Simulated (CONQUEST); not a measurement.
**Energy of WTe$_{2}$ along an even scaling of the cell**

System: WTe$_{2}$ (Pmn2₁, 12 atoms in the cell).
Method: Kohn-Sham DFT of a periodic cell, PBEsol, PseudoDojo NC PBEsol, no spin polarisation (CONQUEST 1.3).

The 7 runs differ only in the geometry, by an even scaling of the cell at fixed fractional positions. The structure derives from an entry of the Crystallography Open Database.

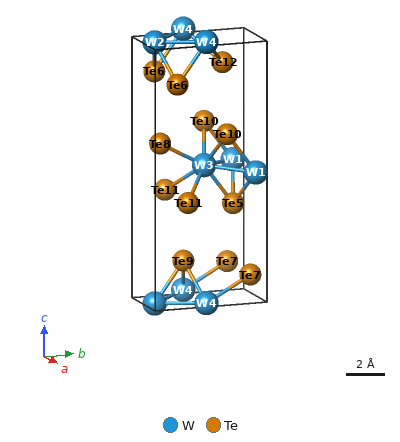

Figure 1. The structure of run 4 (ball-and-stick view of the cell of the calculation, seen slightly off an axis; atoms are numbered from 1 in the order of the input).

**Input of run 4**
```
IO.Title Te2W
IO.Coordinates coords.dat
IO.FractionalAtomicCoords T
IO.Iprint 2
IO.Iprint_init 1
General.NumberOfSpecies 2
General.PseudopotentialType hamann
AtomMove.TypeOfRun static
AtomMove.FullStress T
Grid.PointsAlongX 36
Grid.PointsAlongY 60
Grid.PointsAlongZ 144
DM.SolutionMethod diagon
Diag.MPMesh T
Diag.GammaCentred T
Diag.MPMeshX 4
Diag.MPMeshY 3
Diag.MPMeshZ 1
Diag.kT 0.00183747
minE.SCTolerance 1e-6
SC.MaxIters 100
IO.AtomChargeOutput T
SC.KerkerPreCondition T
SC.KerkerFactor 0.3
SC.LinearMixingFactor 0.3
%block ChemicalSpeciesLabel
1 183.850 W
2 127.600 Te
%endblock
```

Command:
```bash
Conquest
```

Lattice vectors (Å) and fractional positions of run 4:
```
   3.496000    0.000000    0.000000
   0.000000    6.282000    0.000000
   0.000000    0.000000   14.070000
W   0.000000  0.900500  0.500000
W   0.500000  0.099500  0.000000
W   0.500000  0.541400  0.514900
W   0.000000  0.458600  0.014900
Te  0.500000  0.800200  0.360000
Te  0.000000  0.199800  0.860000
Te  0.000000  0.851700  0.110700
Te  0.500000  0.148300  0.610700
Te  0.500000  0.355900  0.155100
Te  0.000000  0.644100  0.655100
Te  0.000000  0.294100  0.403500
Te  0.500000  0.705900  0.903500
```

Run 3 has the same physical settings and fractional positions; its lattice vectors (Å) are:
```
   3.472536    0.000000    0.000000
   0.000000    6.239838    0.000000
   0.000000    0.000000   13.975568
```

**Results, with one run withheld**

```tsv
run	volume per atom (Å³)	free energy per atom, from the lowest run given (meV)	pressure (GPa)
1	24.205	53.86	9.93
2	24.720	27.18	6.76
3	25.235	?	?
4	25.750	1.19	1.53
5	26.265	0.00	−0.73
6	26.780	5.76	−2.79
7	27.295	17.64	−4.52
```

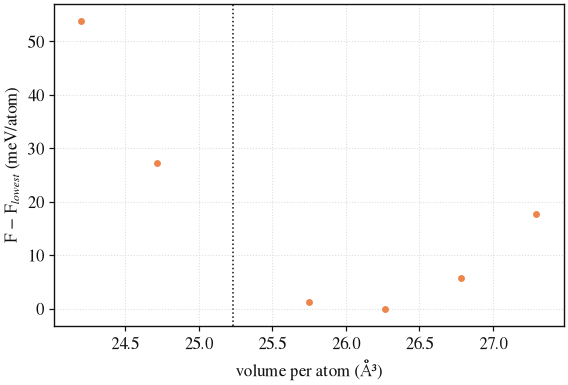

Figure 2. Free energy per atom of the runs given; the dotted line marks run 3.

Fit the runs given and predict run 3.

A cubic polynomial in V^(−2/3) (the Birch–Murnaghan form), fitted to the 6 runs given, misses them by at most 0.03 meV per atom. With x = V^(−2/3) − 0.11454 Å⁻², it reads F = 0.76506 + 2712.9 x + 1.5938e+06 x² + 2.2937e+06 x³ (meV per atom). At run 3 it gives 9.94 meV per atom, and the run itself gives 10.04. The slope of the fit gives a pressure −dF/dV of 4.00 GPa there, and the run prints 3.98 GPa. The fit has its minimum at 26.087 Å³ per atom, where V d²F/dV² gives 112 GPa. Cell shape and fractional positions are held, so this is the stiffness under even scaling; the relaxed bulk modulus wasn't computed and can be far lower in a crystal of layers, chains or molecules like this one.

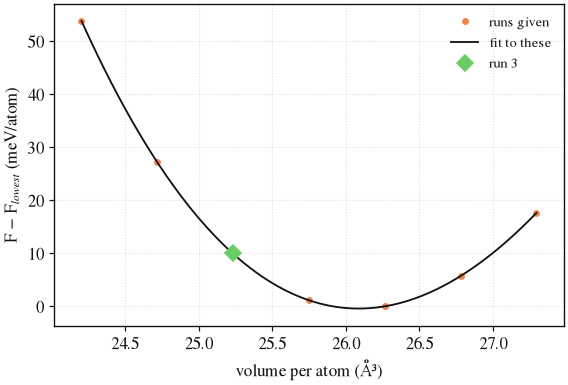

Figure 3. The fit and the withheld run.

**Some lines of the output (run 3)**
```
[...]
          DFT Total Energy                 :     -1140.645330709400696 Ha
          Free Energy (E-TS)               :     -1140.646400989213817 Ha
          DFT Total Energy                 :     -1140.645351550231226 Ha
          Free Energy (E-TS)               :     -1140.646398385116072 Ha
          DFT Total Energy                 :     -1140.645358098137422 Ha
          Free Energy (E-TS)               :     -1140.646397435167955 Ha
          DFT Total Energy                 :     -1140.645359867035040 Ha
          Free Energy (E-TS)               :     -1140.646395145452743 Ha
          DFT Total Energy                 :     -1140.645364317146459 Ha
          Free Energy (E-TS)               :     -1140.646395455497895 Ha
          DFT Total Energy                 :     -1140.645364850885699 Ha
      | Free Energy as E-TS      =     -1140.646395455497895 Ha
      |* DFT total energy        =     -1140.645364850885699 Ha
    force: Average pressure:      3.98421064 GPa
```

Notes: Spin–orbit coupling is left out, which matters for W. With a small basis of atomic orbitals these values can differ much from converged plane-wave results.

Timing: 7 timed runs behind this (PBEsol equation of state) took 2.1 to 2.5 min of wall time each (median 2.3 min), on one thread of Intel Xeon Platinum 8488C (Sapphire Rapids). The hosts were shared with other jobs.
